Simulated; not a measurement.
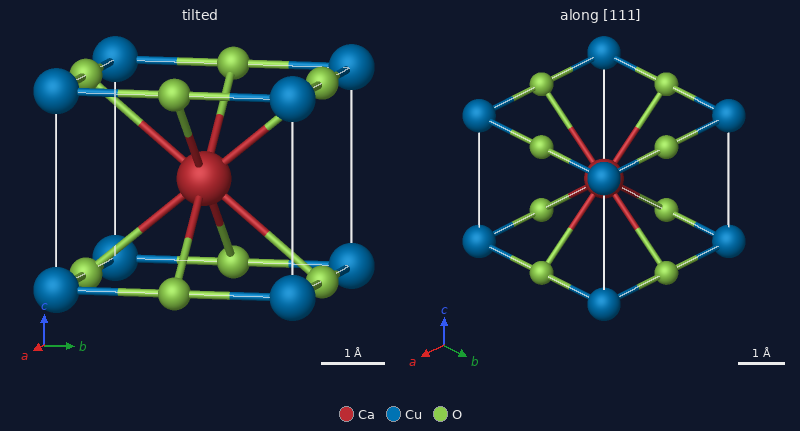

View slightly off an axis and along [111], drawn as a ball-and-stick model. The conventional unit cell is outlined; an atom on or near a face, edge or corner is repeated at each equivalent position.

In words:

Chemical formula CaCuO₂. The structure has P4/mmm (No. 123) symmetry and a primitive tetragonal lattice. With Z = 1, the cell contains 1 Ca, 1 Cu, 2 O. Each Ca has eight O in a distorted cubic arrangement at about 2.5 Å. Cu sits among four O in a square planar arrangement at about 2.0 Å. The neighbours of O are four Ca and two Cu in a distorted octahedral arrangement (about 2.5 Å to Ca, 2.0 Å to Cu). With all bonds counted the structure is a three-dimensional framework. Leaving out the bonds to Ca, what remains is CuO2 layers parallel to (001).

The picture shows an entry, possibly a prediction, of the Crystallography Open Database, scaled to 101.7 % of the listed volume; the geometry isn't optimised. It went into a calculation with the program.

Run time: the run behind this (8 atoms in its input) took 62 s of wall time on one thread of Intel Xeon 6975P-C (Granite Rapids). The host was shared, so the time is rough. The program was a development build.
